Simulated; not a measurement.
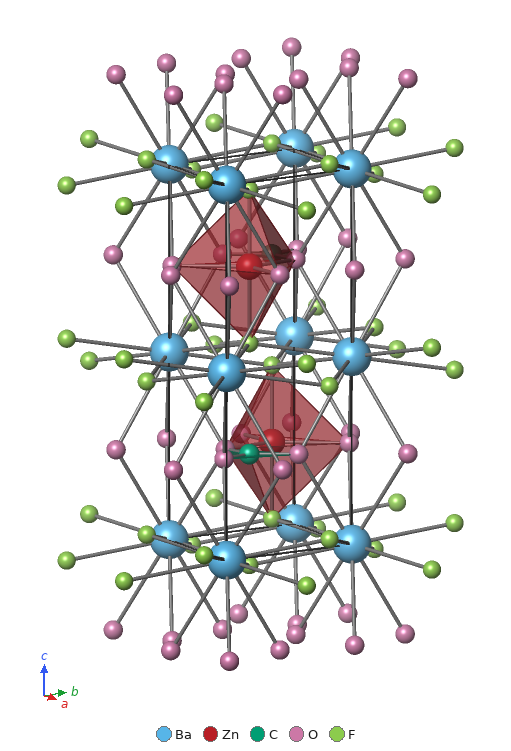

The structure above is drawn in polyhedral style and viewed slightly off an axis. The edges of the conventional unit cell are marked. Some neighbours outside the box are added.

BaZnCO3F2, space group P6_3/m (No. 176), a = 4.852 Å, b = 4.852 Å, c = 9.812 Å, α = 90.00°, β = 90.00°, γ = 120.00°. It goes back to a structure listed in the Materials Project. Earlier steps of the study may have refined or changed the cell and positions. An electronic-structure calculation with the program was run on it.

This one geometry was computed with an electronic-structure code (DFT, plane waves, PAW) at five levels of theory: PBE with spin-orbit coupling, PBE0, PBE, HSE06 and r2SCAN. It was relaxed beforehand with r2SCAN.

Q: Which level gives the highest pressure at this volume, and what does that say about its equilibrium volume?

A: Highest: PBE with spin-orbit coupling (4.6 GPa) and PBE (4.6 GPa), which points to the largest equilibrium volume. Lowest, with the smallest volume: PBE0 (0.2 GPa), HSE06 (0.4 GPa) and r2SCAN (0.0 GPa). Levels within 0.5 GPa of each other can't be told apart.

Q: How does the band gap change with the level of theory?

A: PBE with spin-orbit coupling: a gap of 5.10 eV, indirect; PBE: a gap of 5.10 eV, indirect; r2SCAN: a gap of 5.78 eV, indirect, though the smallest direct gap is only 10 meV larger; HSE06: a gap of 7.15 eV, indirect; PBE0: a gap of 7.90 eV, indirect.

Q: Collect the results in a table.

A:
| level | cutoff (eV) | k-mesh of the run's cell | gap (eV) | pressure (GPa) |
| --- | --- | --- | --- | --- |
| PBE with spin-orbit coupling | 420 | 6×6×4 | 5.10 | 4.6 |
| PBE0 | 420 | 6×6×2 | 7.90 | 0.2 |
| PBE | 420 | 6×6×4 | 5.10 | 4.6 |
| HSE06 | 420 | 6×6×2 | 7.15 | 0.4 |
| r2SCAN | 500 | 6×6×4 | 5.78 | 0.0 |

Gaps are taken on the k-mesh, the band path or extra points of each run.

Timing: 5 timed runs behind this (inputs of 16 atoms) needed 3.4 s to 3 min of wall time each (median 18 s), on one NVIDIA H100 GPU, with 2 threads of AMD EPYC 7R13 (Zen 3). Of these: PBE band structure, 3.4 s; r2SCAN single point, 3.5 s; HSE06 single point, 2.1 min; PBE0 single point, 3 min. This isn't a like-for-like benchmark. The hosts were shared, and the program was a development build.
